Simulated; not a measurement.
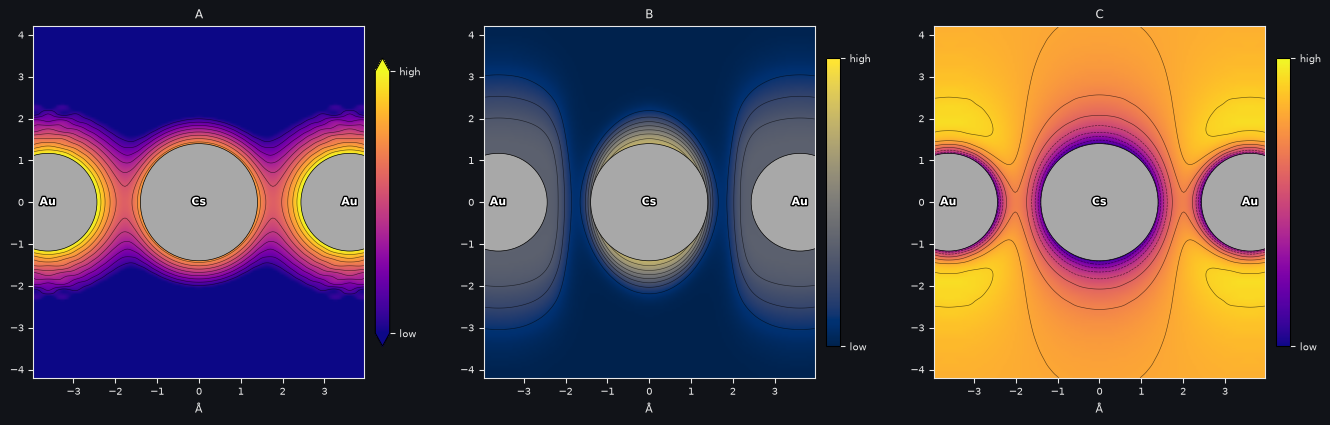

CsAu (slab): 3 fields on the (110) plane of the calculation cell, a cut from vacuum to vacuum, with unlabelled colour scales. Grey discs cover the atomic cores.

Changed on purpose from its base cell (repeats removed: 3).

Method: DFT PBEsol, scalar-relativistic, plane waves, PAW.

### Which field does each panel show? The fields are: electron localisation function, electrostatic potential energy of an electron and valence pseudo-density.

Panel A: valence pseudo-density. Panel B: electron localisation function. Panel C: electrostatic potential energy of an electron (low next to the atoms, rising into the space between them). From the grid: Cs–Au (3.61 Å): the density is about 0.09 e/Å³ at the midpoint; the ELF is about 0.10 at the midpoint: no localised pair shows between them.

Timing: the PBEsol single point behind this (2 atoms in its input) took 5.5 s (wall time) on 2 threads of Arm Neoverse V2, with a peak memory of 0.58 GiB. The host was shared, and the program was a development build.
